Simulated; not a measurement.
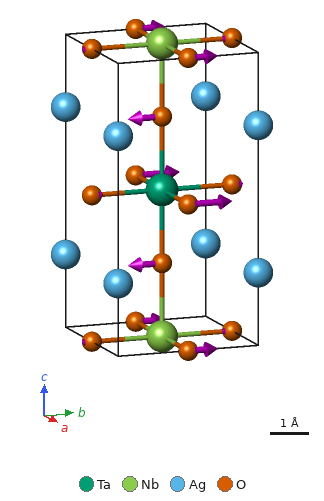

Lattice vibrations of a crystal of TaNbAg2O6, space group P4/mmm (No. 123), at the zone centre. The optical levels lie at 152i (×2), 115i, 25 (×2), 43 (×2), 54 (×2), 56, 75, 77 (×2), 119, 122 (×2), 155, 217, 263 (×2), 392, 492 (×2), 528, 549 (×2), 844 cm⁻¹. One mode is drawn. The purple arrows give the relative displacements of the atoms. The picture is a ball-and-stick view of the cell of the calculation, seen slightly off an axis. Only the shorter bonds are drawn.

Computed with DFT PBEsol, scalar-relativistic, plane waves, PAW. Set-up: plane-wave cutoff 420 eV; k-point mesh 8 × 8 × 4; occupations gaussian; smearing width 0.05 eV; no spin polarisation.

Frequencies are those without the non-analytic (LO–TO) term.

**To which level does it belong?**

The level at 122 cm⁻¹. This is the E_u mode (doubly degenerate; one member of the set is drawn), optical level 10 of 18, counted from below (2 lower levels are imaginary, so the structure is unstable), infrared-active by symmetry. The Ag atoms stay at rest; the Ta and Nb atoms hardly move; all motion is along b.

Time and hardware: the PBEsol phonon run behind this needed 4.8 min of wall time on 2 threads of Arm Neoverse V1, with a peak memory of 1 GiB. The command was `dft run input.yaml --threads 2 --pin off --max-ram 5120MiB --backend cpu --events-out ev --progress --plain --runs-dir out`. The host was shared, and the program was a development build.
